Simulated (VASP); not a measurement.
Ti2C (space group R-3m, No. 166): a cell listed in the Materials Project, as set up for an electronic-structure calculation.

```cif
data_structure
_symmetry_space_group_name_H-M 'R-3m:H'
_symmetry_Int_Tables_number 166
_cell_length_a 3.0814
_cell_length_b 3.0814
_cell_length_c 14.4413
_cell_angle_alpha 90.000
_cell_angle_beta 90.000
_cell_angle_gamma 120.000
_cell_volume 118.75
loop_
_atom_site_label
_atom_site_type_symbol
_atom_site_symmetry_multiplicity
_atom_site_Wyckoff_symbol
_atom_site_fract_x
_atom_site_fract_y
_atom_site_fract_z
_atom_site_occupancy
Ti1 Ti 6 c 0.66667 0.33333 0.08784 1
C1 C 3 b 0.33333 0.66667 0.16667 1
```

Describe the stacking along c, with columns A (0, 0), B (1/3, 2/3), C (2/3, 1/3) of the hexagonal mesh.

Ti(C) – C(B) – Ti(A) – Ti(B) – C(A) – Ti(C) – Ti(A) – C(C) – Ti(B) (nine layers in 14.44 Å).

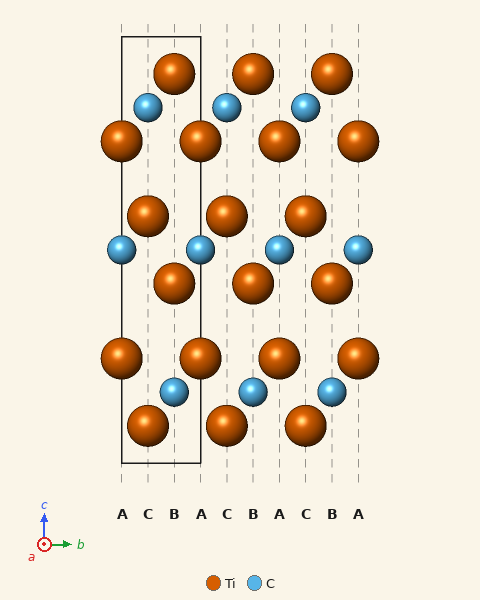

Projection along an edge of the hexagonal mesh, stacking direction c upwards. The dashed lines mark the three columns A (0, 0), B (1/3, 2/3) and C (2/3, 1/3). The sequence starts with the first layer at or above the cell's origin.

The PBE single point behind this (3 atoms in its input) needed 5.6 min (wall time) on one MPI rank of Intel Xeon Platinum 8375C (Ice Lake). Launch command: `mpirun -np 1 vasp_std > vasp.out`. The host was shared with other jobs, which can slow a run.
